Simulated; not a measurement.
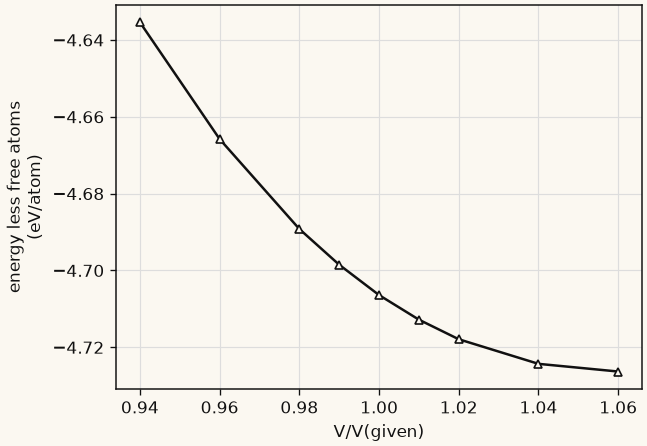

The figure shows the energy less free atoms against V/V(given).

Calculation: periodic Kohn-Sham DFT of a crystal at fixed atoms, scaled to the stated factor times the given cell; pressure positive in compression, energy less spherical unpolarised free atoms. Level: PBEsol.

Q: For which of these solids was it computed?
A. RbBr, Fm-3m (No. 225), 40.3 Å³/atom
B. BN, P6_3/mmc (No. 194), 9.0 Å³/atom
C. AgI, P4/nmm (No. 129), 31.5 Å³/atom
D. SnS₂, P-3m1 (No. 164), 20.5 Å³/atom

A: D, SnS₂: energy less free atoms from −4.7263 eV/atom to −4.6354 eV/atom. The others give: RbBr, energy less free atoms from −3.1588 eV/atom to −3.1523 eV/atom, V0 40.07 Å³/atom, B0 14 GPa; BN, energy less free atoms from −9.1763 eV/atom to −9.1477 eV/atom, V0 9.059 Å³/atom, B0 243 GPa; AgI, energy less free atoms from −2.7037 eV/atom to −2.6543 eV/atom.

For AgI, limits of the calculation: no spin-orbit coupling on heavy atoms; the volumes run don't bracket the minimum of the energy, so any equilibrium value is extrapolated; the atomic fractions, and in a volume scan the shape, are frozen while scaling, which makes layered, chain and framework solids too stiff.

For BN, limits of the calculation: the atomic fractions, and in a volume scan the shape, are frozen while scaling, which makes layered, chain and framework solids too stiff.

For SnS₂, limits of the calculation: the atomic fractions, and in a volume scan the shape, are frozen while scaling, which makes layered, chain and framework solids too stiff.

Cost: 32 timed runs behind this (inputs of 2 to 4 atoms) took 3 to 93 s of wall time each (median 28 s), on one thread of various Arm Neoverse and Intel Xeon processors. Launch command of the longest: `dft run input.yaml --threads 1 --pin off --max-ram 6144MiB --backend cpu --events-out ev --progress --plain --runs-dir out`. The hosts were shared with other jobs. The program was a development build.
